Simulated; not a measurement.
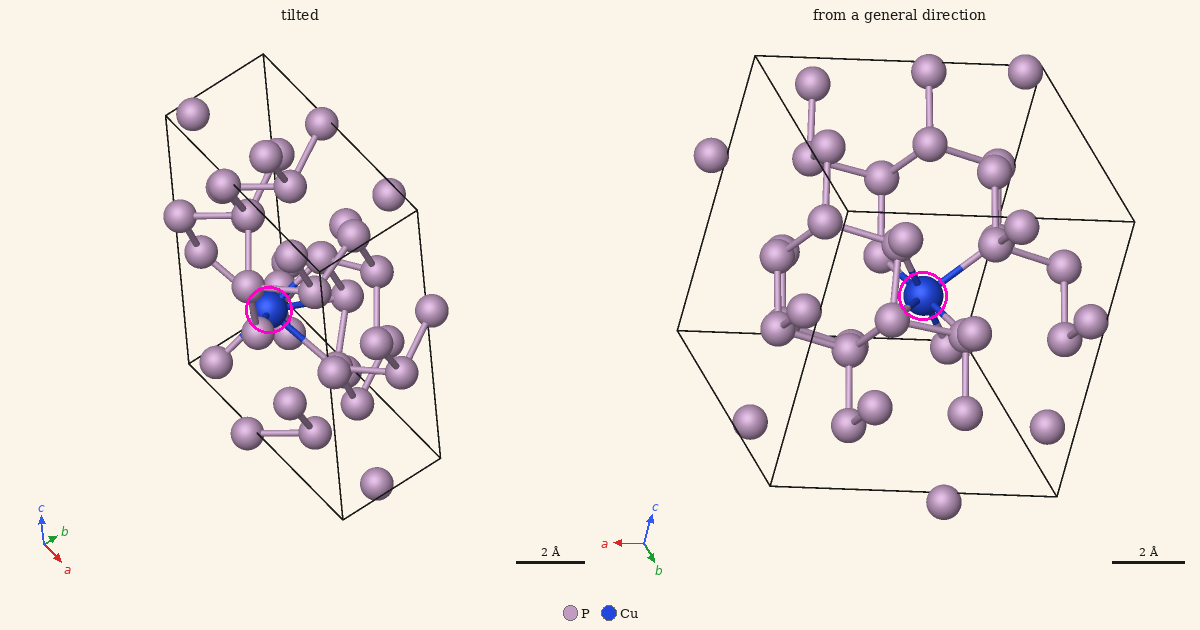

The figure gives a ball-and-stick picture of the atoms, viewed slightly off an axis and from a general direction. The supercell is outlined; an atom on or near a face, edge or corner is repeated at each equivalent position. The host is P, in a cell of 24 sites, and the cell is neutral. A ring marks the defect's site.

Question: What defect is present?

Answer: An interstitial copper atom. It is bonded to eight P at about 2.3 to 2.7 Å.

The atoms were relaxed in the host's cell with the program, DFT PBE+D3(BJ), scalar-relativistic, plane waves, PAW.

Run time: the PBE+D3(BJ) relaxation behind this (25 atoms in its input) took 1.7 min (wall time) on 4 threads of AMD EPYC 9R45 (Zen 5), with a peak memory of 1.8 GiB. The machine was shared, and the program was a development build.
